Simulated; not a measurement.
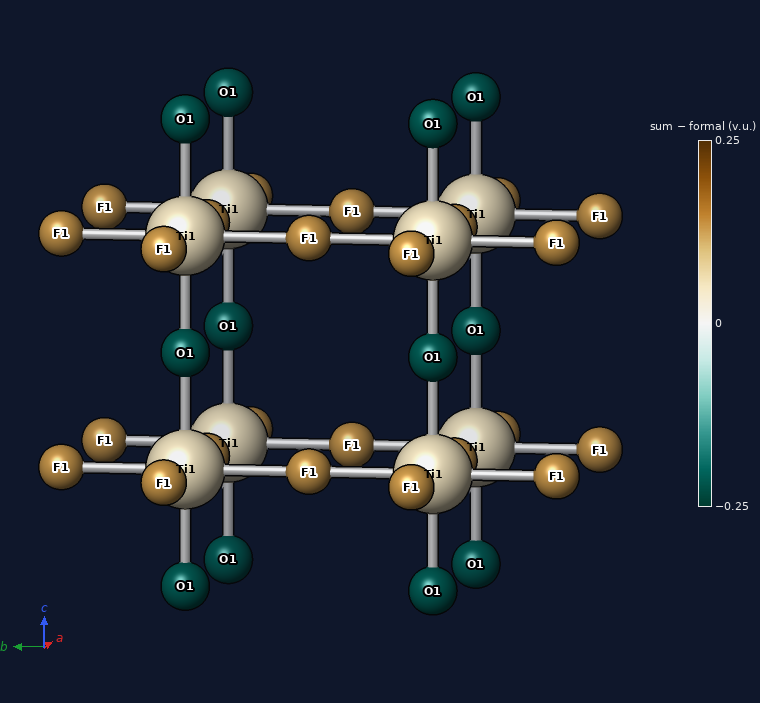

Atoms of TiOF2 (P4/mmm) coloured by their computed bond-valence sum less the size of their formal valence (view from a free direction).

Bond valence s = exp((R0 − d)/b), R0 fitted to published crystal structures with b = 0.37 Å; R0 in Å: Ti4+–F 1.759; Ti4+–O 1.801.

Origin of the cell: the geometry relaxed with DFT PBE, scalar-relativistic, plane waves, PAW.

```
CELL_PARAMETERS angstrom
3.94569 0.00000 0.00000
0.00000 3.94569 0.00000
0.00000 0.00000 3.68842
ATOMIC_POSITIONS crystal
Ti 0.00000 0.00000 0.00000
O 0.00000 0.00000 0.50000
F 0.50000 0.00000 0.00000
F 0.00000 0.50000 0.00000
```

Site labels: Ti1 at 0.000, 0.000, 0.000; O1 at 0.000, 0.000, 0.500; F1 at 0.500, 0.000, 0.000.

Which site departs most from its formal valence?

Answer. O1, whose sum is 1.79 against 2: it is underbonded, its bonds being long for the ion.

Give the sums of all sites.

Answer.
```csv
site,"x, y, z",formal valence,bond-valence sum,difference
Ti1,"0.000, 0.000, 0.000",+4,4.05,0.05
O1,"0.000, 0.000, 0.500",−2,1.79,-0.21
F1,"0.500, 0.000, 0.000",−1,1.13,0.13
```

Is the structure strained by this measure?

Answer. The global instability index (root mean square of the differences over all atoms) is 0.14 v.u.: moderate strain, common in real structures. Cells relaxed with PBE tend to have slightly long bonds, which would lower such sums; a cell held at other lengths needn't follow.

Time and hardware: the PBE cell relaxation behind this (4 atoms in its input) took 14 s on one thread of Intel Xeon 6975P-C (Granite Rapids). The command was `dft run input.yaml --threads 1 --pin off --max-ram 2560MiB --backend cpu --events-out ev --progress --plain --runs-dir out`. The host was shared, and the program was a development build.
